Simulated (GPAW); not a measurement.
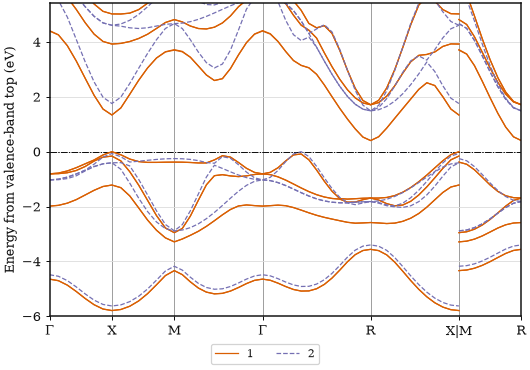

Band structures of CsCl-type TlI, space group Pm-3m (No. 221), 2 atoms in the cell (cubic a = 4.198 Å), by two methods on the same cell. Each is counted from its own valence-band top.

> Which curve is which? The methods: PBEsol, PBEsol+SOC.

1 is PBEsol+SOC; 2 is PBEsol. PBEsol+SOC gives a gap of 0.41 eV along the path and PBEsol gives a gap of 1.49 eV along the path. Spin-orbit coupling splits levels that are degenerate without it.

Settings. PBEsol+SOC: PAW data sets generated in the run's folder for this functional, spin-orbit coupling, no magnetisation, 6×6×6 k mesh, 600 eV cutoff, Fermi-Dirac smearing of 0.05 eV (GPAW). PBEsol: PAW data sets generated in the run's folder for this functional, no spin polarisation, no spin-orbit coupling, 6×6×6 k mesh, 600 eV cutoff, Fermi-Dirac smearing of 0.05 eV (GPAW).

PBEsol+SOC: spin-orbit coupling was added after a scalar SCF, so levels and gaps hold it while energy, forces, pressure and moments don't. PBEsol+SOC: this program's spin-orbit splittings come out too wide for heavy elements. LDA, GGA and most meta-GGA functionals understate gaps.

Run times: two timed runs behind this (PBEsol band structure; inputs of 2 atoms) took 59 s of wall time each, on one thread of Arm Neoverse V1. The hosts were shared, so the times are rough.
